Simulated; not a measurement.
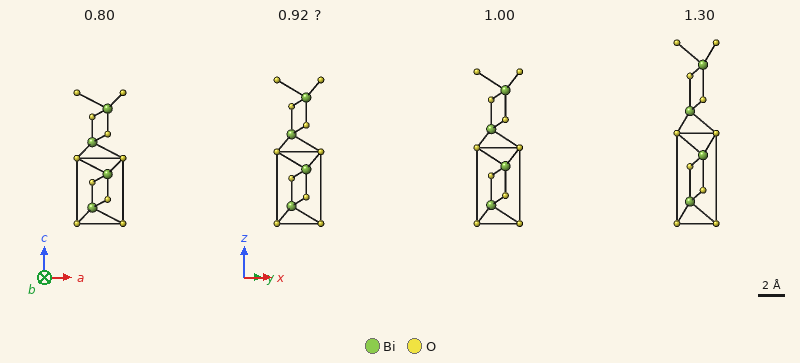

A crystal of Bi2O3 (P-3m1): the ratio of the cell's length along z to its lengths across, counted as 1 for the reference, is changed at fixed volume (a c/a path), with the atoms kept at their fractional coordinates. x, y and z are the Cartesian axes of the input. Style: ball-and-stick. Shown: the cell of the calculation, repeated 1 × 2 × 2 with one cell outlined, along the b axis.

These are results of an electronic-structure code, DFT LDA, scalar-relativistic, plane waves, PAW, not measurements. Settings: plane-wave cutoff 420 eV; k-point mesh 9 × 9 × 6; occupations gaussian; smearing width 0.05 eV; no spin polarisation. Energies (free energies at the smearing named) are counted from the cell as listed in its source, which wasn't relaxed.

| axial ratio over its reference value | ΔE (meV/atom) |
| --- | --- |
| 0.80 | 192.4 |
| 0.85 | 93.5 |
| 0.92 | ? |
| 0.96 | 5.7 |
| 1.00 | 0.0 |
| 1.05 | 5.1 |
| 1.10 | 20.5 |
| 1.20 | 74.2 |
| 1.30 | 151.3 |

### One row is withheld. What is its energy?

A straight line between the two neighbours gives 37.6 meV/atom. A cubic through the four nearest rows (0.80, 0.85, 0.96, 1.00) gives, with Lagrange weights, (−0.1400)(192.4) + (0.4655)(93.5) + (0.9545)(5.7) + (−0.2800)(0.0) = 22.0 meV/atom. The calculation gives 23.0 meV/atom, so the cubic is 1.0 meV/atom too low and the straight line 14.6 meV/atom too high, as the curve bends upwards here.

The whole profile:

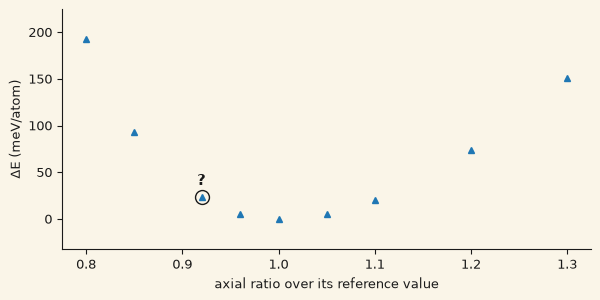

Cost: 9 of the runs behind this (LDA single point; inputs of 5 atoms) needed 8.5 to 13 s of wall time each (median 10 s), on one thread (processor not recorded). Launch command: `dft run input.yaml --threads 1 --pin off --max-ram 1228MiB --backend cpu --events-out ev --progress --plain --runs-dir out`. The program was a development build.
